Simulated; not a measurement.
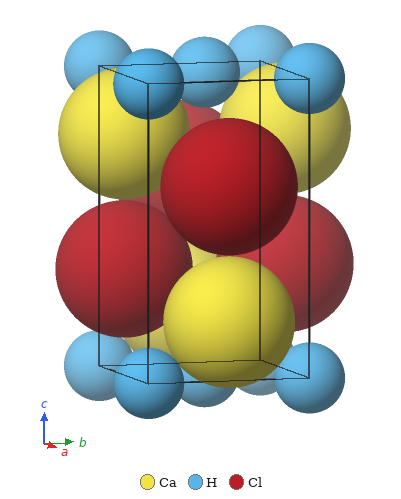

A space-filling rendering, viewed slightly off an axis. The box is the conventional unit cell; atoms on or close to its faces, edges and corners are drawn wherever they repeat.

CaHCl, PbFCl type, space group P4/nmm (No. 129), a = 3.598 Å, b = 3.598 Å, c = 6.448 Å, α = 90.00°, β = 90.00°, γ = 90.00°. The structure comes from a structure as deposited in the Crystallography Open Database. The cell was then strained or its atoms displaced on purpose. The program was used for an electronic-structure calculation on it.

This one geometry was computed with an electronic-structure code (DFT, plane waves, PAW) at three levels of theory: r2SCAN, PBE and HSE06.

Q: How does the band gap change with the level of theory?

A: PBE: a gap of 3.63 eV, indirect; r2SCAN: a gap of 4.10 eV, indirect; HSE06: a gap of 4.82 eV, indirect.

Q: Collect the results in a table.

A:
| level | cutoff (eV) | k-mesh of the run's cell | gap (eV) | pressure (GPa) |
| --- | --- | --- | --- | --- |
| r2SCAN | 500 | 6×6×4 | 4.10 | 12.9 |
| PBE | 420 | 6×6×4 | 3.63 | 13.4 |
| HSE06 | 420 | 4×4×2 | 4.82 | 13.1 |

Gaps are taken on the k-mesh or band path of each run.

Wall times with 6 atoms in the input: PBE single point, 1.5 s; r2SCAN single point, 3.5 s; HSE06 single point, 20 s. They ran on 4 threads of Arm Neoverse V1. The times give a sense of scale, and aren't a controlled comparison. The hosts were shared with other jobs. The program was a development build.
